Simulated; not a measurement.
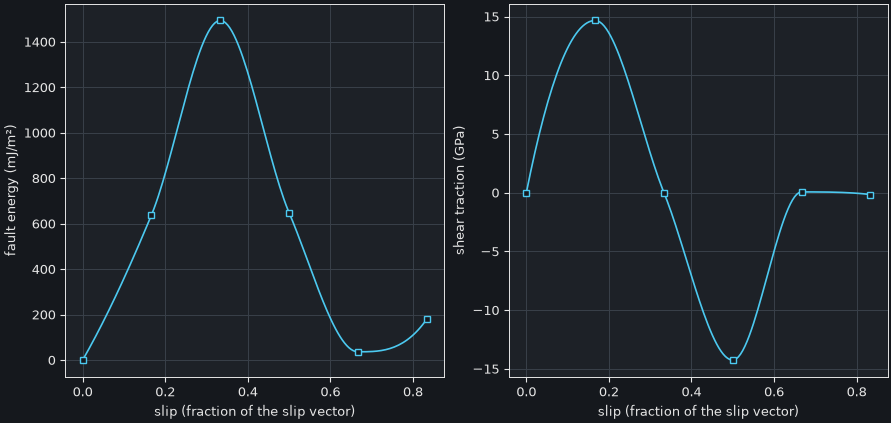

The plot gives the computed fault energy and shear traction against slip for Al, space group P6_3/mmc (No. 194).

The given structure:
```yaml
crystal:
  lattice:
    - [-2.82220, 0.00000, 0.00000]
    - [-1.41110, -2.44410, 0.00000]
    - [0.00000, 0.00000, 18.52412]
  atoms:
    - { symbol: Al, position: [0.00000, 0.00000, 0.68750] }
    - { symbol: Al, position: [0.00000, 0.00000, 0.18750] }
    - { symbol: Al, position: [0.33333, 0.33333, 0.81250] }
    - { symbol: Al, position: [0.33333, 0.33333, 0.31250] }
    - { symbol: Al, position: [0.00000, 0.00000, 0.93750] }
    - { symbol: Al, position: [0.00000, 0.00000, 0.43750] }
    - { symbol: Al, position: [0.66667, 0.66667, 0.06250] }
    - { symbol: Al, position: [0.66667, 0.66667, 0.56250] }
```

Calculation: rigid slide of a crystal across a plane by tilting cell vector c, one fault a cell, unrelaxed, by plane-wave density functional theory with PAW datasets, free energies less that of the undisturbed cell; scalar-relativistic. Level: r2SCAN, no spin polarisation.

wave cutoff 500 eV; k mesh 19×19×3; occupations Gaussian; smearing width 0.15 eV; k shift (0, 0, 0) (mesh steps); start relaxed; height of the cut 0 (fraction of cell vector c); slip vector (1, 1) (multiples of cell vectors a and b).

How high is the barrier to slip, and is there a metastable fault?

The highest fault energy among the points, a lower bound to the barrier to rigid slip along this vector, is 1490 mJ/m² at slip 0.333; a local minimum of 36.4 mJ/m² at slip 0.667 lies on this line, which needn't make it a metastable fault.

How does the shear traction vary with slip?

It goes from 0.00 GPa at slip 0.0000 to −0.15 GPa at 0.8333, not monotonically, with a high of 14.67 GPa at 0.1667 and a low of −14.25 GPa at 0.5000.

Cost: 6 of the runs behind this (r2SCAN single point; inputs of 8 atoms) needed 12 to 74 s of wall time each (median 54 s), on 2 threads of Intel Xeon Platinum 8259CL (Skylake/Cascade Lake). Launch command: `dft run input.yaml --threads 2 --pin off --max-ram 5120MiB --backend cpu --events-out ev --progress --plain --runs-dir out`. The hosts were shared with other jobs. The program was a development build.
